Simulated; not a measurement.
A Fermi-surface calculation for Th (space group Fm-3m, No. 225).

```xyz
1
Lattice="0.0000 2.5421 2.5421 2.5421 0.0000 2.5421 2.5421 2.5421 0.0000" Properties=species:S:1:pos:R:3 pbc="T T T"
Th    0.0000    0.0000    0.0000
```

These are results of DFT PBE, spin-orbit coupling, plane waves, PAW; levels and slopes on a dense k mesh at the converged density, not measurements. Non-magnetic. With an inversion centre and no moment every band is doubly degenerate; a pair is shown and named once. The levels come from a k mesh of 28×28×28 points. Unrelaxed database geometry.

Two doubly degenerate bands cross the Fermi level; this is a three-dimensional metal. The density of states at the Fermi level is 1.3 states/eV per primitive cell. The intraband plasma frequency is 6.0 eV in all directions.

Band pair 11/12: four hole pockets centred at L (each 1.8 % of the zone) and one hole pocket centred at Γ (0.72 % of the zone).
Band pair 13/14: twelve electron pockets on the K–Γ line (each 0.66 % of the zone); mean Fermi speed 5.8 × 10⁵ m/s.
A pocket cut by a face of the zone is counted once with the part on the opposite face.

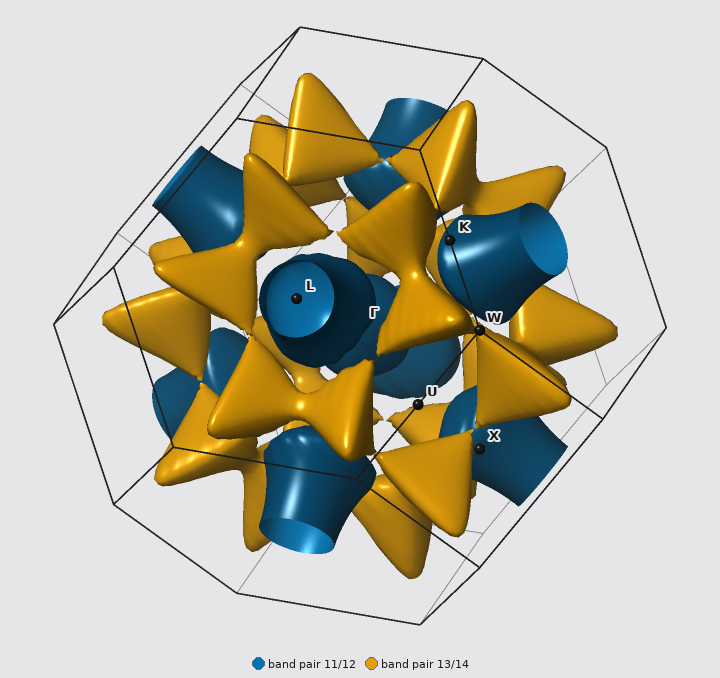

Each colour is one band. The brighter face of a sheet looks towards empty states.

Necks and pockets thinner than about two mesh steps aren't resolved, so separate pockets may in truth be joined.

The run (self-consistency and the dense mesh) took 40 s on 1 thread of AMD EPYC 9R45 96-Core Processor (Zen 5), on a shared host, peak memory 0.73 GiB.
